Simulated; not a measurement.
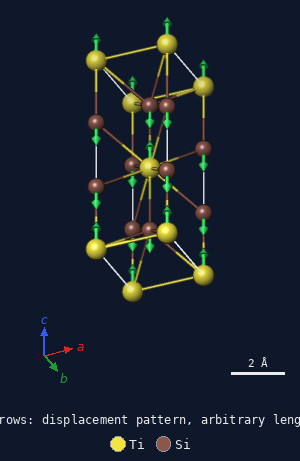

One vibrational mode of crystalline TiSi2 at the zone centre. The green arrows give the relative displacements of the atoms. The picture is a ball-and-stick view of the conventional cell (2 times the calculation's cell), seen from a free direction. Lengths and directions refer to the drawn axes.

The calculation used an electronic-structure code, DFT PBEsol, scalar-relativistic, plane waves, PAW. (plane-wave cutoff 420 eV; k-point mesh 22 × 22 × 22; occupations gaussian; smearing width 0.15 eV; no spin polarisation)

> What mode is this, and where does it lie in the spectrum?

This is the B₁u mode at 316 cm⁻¹, the highest optical level, infrared-active by symmetry. The Ti sublattice moves against the Si sublattice, along c; it stretches the Si–Ti bonds (2.75 Å); the kinetic energy is shared as Ti 54 %, Si 46 %. The crystal is a metal, so free carriers screen the infrared response.

Cost: the PBEsol phonon run behind this took 6.6 min of wall time on 2 threads of Arm Neoverse V2, with a peak memory of 2.3 GiB. The host was shared, and the program was a development build.
